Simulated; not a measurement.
# Calculations on Ta$_{2}$Si

**1. A change**

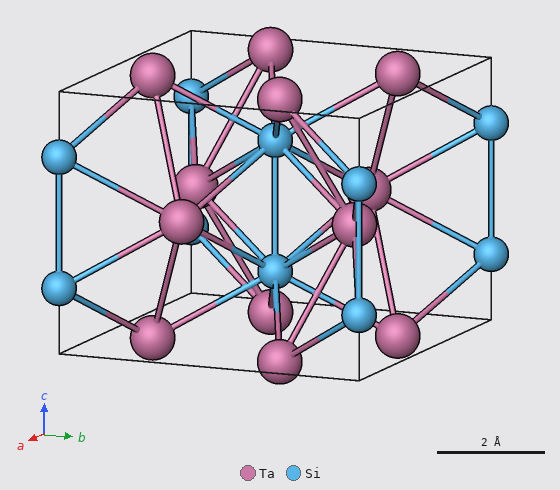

The starting point is crystalline Ta2Si (set up in I4/mcm) in its unrelaxed database cell. The picture is a ball-and-stick view of the conventional cell (2 times the calculation's cell), seen slightly off an axis. Lengths and directions refer to the drawn axes.

Level of theory: DFT PBE, scalar-relativistic, plane waves, PAW. (plane-wave cutoff 420 eV; k-point mesh 10 × 10 × 10; occupations gaussian; smearing width 0.1 eV; no spin polarisation)

Change: The cell is strained by −3.3 % along c and +5.7 % across it (volume +8.2 %) and the Ta atoms are displaced by 0.13 Å relative to the cell: Ta1 0.13 Å along [−1 1 0]. No relaxation follows.

Input file:
```yaml
crystal:
  lattice:
    - [-3.2651858031, 3.2651858031, 2.441521934]
    - [3.2651858031, -3.2651858031, 2.441521934]
    - [3.2651858031, 3.2651858031, -2.441521934]
  atoms:
    - { symbol: Ta, position: [0.6776167186, 0.8223832814, 0.5] }
    - { symbol: Ta, position: [0.8223832814, 0.3223832814, 0.1447665628] }
    - { symbol: Ta, position: [0.3223832814, 0.1776167186, 0.5] }
    - { symbol: Ta, position: [0.1776167186, 0.6776167186, 0.8552334372] }
    - { symbol: Si, position: [0.25, 0.25, 0.0] }
    - { symbol: Si, position: [0.75, 0.75, 0.0] }
basis:
  ecutwfc: 420
kpoints:
  mp_grid: { grid: [10, 10, 10] }
hamiltonian:
  xc: pbe
scf:
  occupations: { method: gaussian, width: 0.1 }
output:
  forces: true
  stress: true
  eigenvalues: true
```

What is the effect?

Near-neighbour distances before and after: Ta–Ta 2.857 → 3.281 Å, Ta–Ta 2.941 → 2.784 Å, Si–Si 2.524 → 2.442 Å, Si–Ta 2.632 → 2.696 Å. The space group stays I4/mcm (No. 140). It costs 187 meV per atom. The pressure goes from 2.8 to −7.3 GPa. The principal stresses (compression positive) are 6.9 GPa along c and −14.3 GPa across it. The largest forces, 1.9 eV/Å, act on Ta1, Ta2, Ta3 and Ta4; on Ta1 it points along [1 −1 0]. The forces point straight back along the displacements (cosine −1.00).

Drawn alike, the variant:

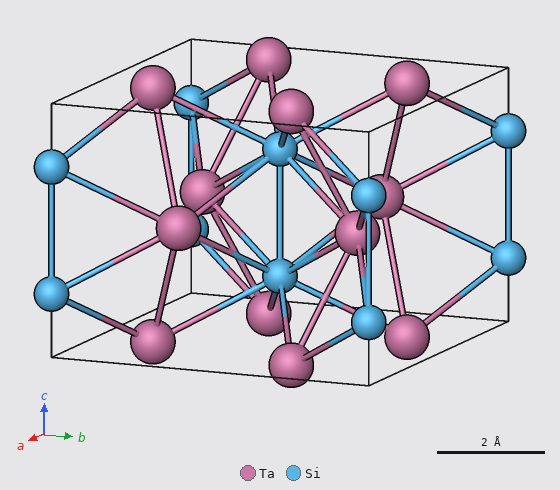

**2. A change**

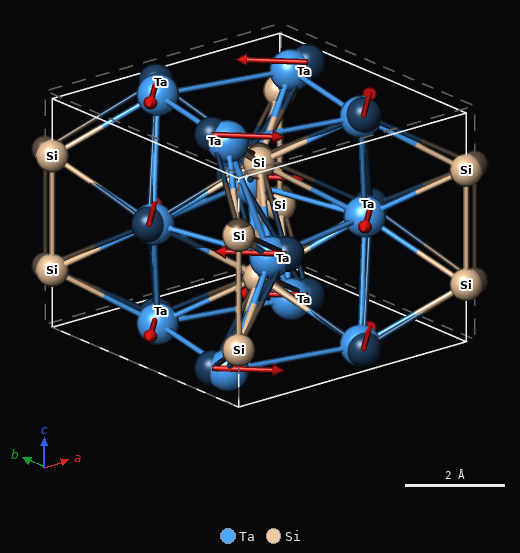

A symmetric starting cell of Ta$_{2}$Si, drawn pale, and a changed version of it, drawn solid. The red arrows show how the atoms are displaced (without the part that the change of the cell carries along), magnified 5 times. Besides, the cell is strained by −2.0 % along c and −3.6 % across it (volume −8.9 %). A ball-and-stick model of the conventional cell (2 times the calculation's cell), seen from a free direction. Lengths and directions refer to the drawn axes.

All numbers below come from DFT LDA, scalar-relativistic, plane waves, PAW. Set-up: plane-wave cutoff 420 eV; k-point mesh 10 × 10 × 10; occupations gaussian; smearing width 0.1 eV; no spin polarisation.

Question: Describe the displacements and the computed response.

Answer: The Ta atoms are displaced by 0.30 Å relative to the cell. No relaxation follows. The starting cell wasn't computed here and needn't be at equilibrium, so the pressure needn't be due to the change alone. The pressure is 33.0 GPa (not all of it need come from the change, since the unchanged cell can be under pressure at this level too). The principal stresses (compression positive) are 42.0 GPa along c and 28.4 GPa across it. The largest forces, 3.9 eV/Å, act on 4 Ta atoms of the calculation's cell. The forces point straight back along the displacements (cosine −1.00). Among the bonded contacts that change: Ta–Ta 2.857 → 3.347 Å, Ta–Ta 2.941 → 2.619 Å, Ta–Ta 3.267 → 3.040 Å, Si–Ta 2.632 → 2.480 Å. The space group stays I4/mcm (No. 140).

**3. Distortion**

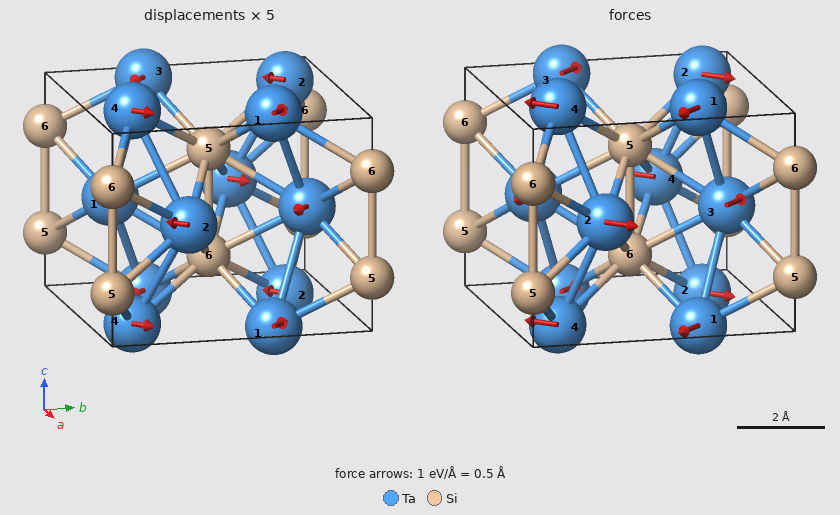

Left: solid Ta2Si (set up in I4/mcm) in its unrelaxed database cell, with red arrows for the displacements applied to it (without the part that the change of the cell carries along). Right: the displaced structure with the computed forces. Besides, the cell is strained by +2.4 % along c and +0.9 % across it (volume +4.1 %). A ball-and-stick model of the conventional cell (2 times the calculation's cell), seen slightly off an axis. Lengths and directions refer to the drawn axes.

Level of theory: DFT PBE, scalar-relativistic, plane waves, PAW. Settings: plane-wave cutoff 420 eV; k-point mesh 10 × 10 × 10; occupations gaussian; smearing width 0.1 eV; no spin polarisation.

How do the forces relate to the distortion?

The Ta atoms are displaced by 0.12 Å relative to the cell: Ta1 0.12 Å along [−1 1 0]. No relaxation follows. It costs 84.0 meV per atom. Pressure: 2.8 GPa before, −2.0 GPa after. The principal stresses (compression positive) are −0.5 GPa along c and −2.8 GPa across it. The largest forces, 1.8 eV/Å, act on Ta1, Ta2, Ta3 and Ta4; on Ta4 it points along [−1 −1 0]. The forces point straight back along the displacements (cosine −1.00). Near-neighbour distances before and after: Ta–Ta 2.857 → 3.129 Å, Ta–Ta 2.941 → 2.881 Å, Si–Si 2.524 → 2.583 Å. The space group stays I4/mcm (No. 140).

Wall time of the runs with 6 atoms in the input: LDA single point, 16 s; PBE single point (3 runs), 18 to 41 s each. They ran on one thread of AMD EPYC 7571 (where recorded). Launch command of the longest: `dft run input.yaml --threads 1 --pin off --max-ram 2560MiB --backend cpu --events-out ev --progress --plain --runs-dir out`. The times give a sense of scale, and aren't a controlled comparison. Some hosts were shared, so the times are rough. The program was a development build.
